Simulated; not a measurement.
The coordinates of a crystal:

```cif
data_structure
_symmetry_space_group_name_H-M 'P 1'
_symmetry_Int_Tables_number 1
_cell_length_a 4.3061
_cell_length_b 4.3061
_cell_length_c 3.0561
_cell_angle_alpha 90.000
_cell_angle_beta 90.000
_cell_angle_gamma 90.000
_cell_volume 56.67
loop_
_atom_site_label
_atom_site_type_symbol
_atom_site_fract_x
_atom_site_fract_y
_atom_site_fract_z
_atom_site_occupancy
Sn1 Sn 0.50000 0.50000 0.50000 1
Sn2 Sn 0.00000 0.00000 0.00000 1
O1 O 0.19411 0.80589 0.50000 1
O2 O 0.80589 0.19411 0.50000 1
O3 O 0.30589 0.30589 0.00000 1
O4 O 0.69411 0.69411 0.00000 1
```

Characterise the structure given above.

Chemical formula SnO₂. The structure has P4_2/mnm (No. 136) symmetry and a primitive tetragonal lattice. Type of structure: rutile. Cell content: 2 Sn, 4 O, that is 2 formula units. The neighbours of Sn are six O in a distorted octahedral arrangement at 1.86 to 1.93 Å. The O atoms are each bonded to three Sn at 1.86 to 1.93 Å. Some metal-metal contacts may not be counted. The bonds build a three-dimensional framework.

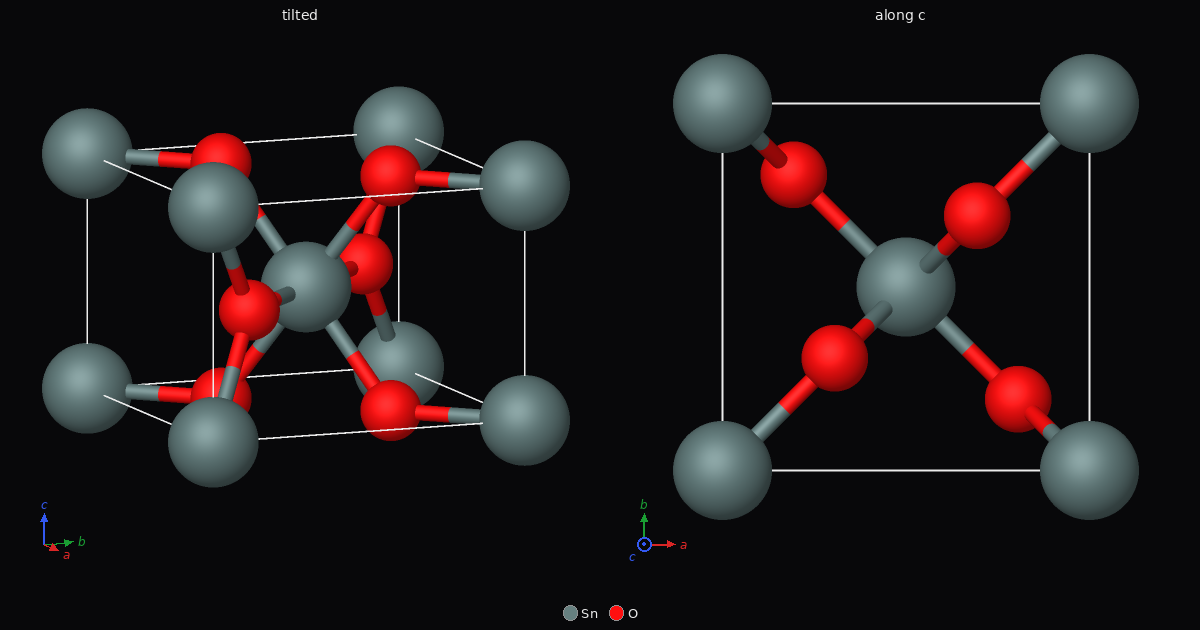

The crystal in a ball-and-stick representation, seen slightly off an axis and along the c axis. The wireframe shows the conventional unit cell. Colours: tin teal, oxygen red.

The model was built from a structure listed in the Materials Project. It was relaxed with the program, DFT r2SCAN, scalar-relativistic, plane waves, PAW under a constraint or pressure on the cell, so some stress remains.

At this level of theory the cell isn't at rest (compressed, at 90 GPa), so its distances can differ from those at equilibrium, the more so the softer the solid.

Cost: the run behind this (6 atoms in its input) took 72 s on one thread of Arm Neoverse V2, with a peak memory of 0.5 GiB. The command was `dft run input.yaml --threads 1 --pin off --max-ram 2560MiB --backend cpu --events-out ev --progress --plain --runs-dir out`. The host was shared, so the time is rough. The program was a development build.
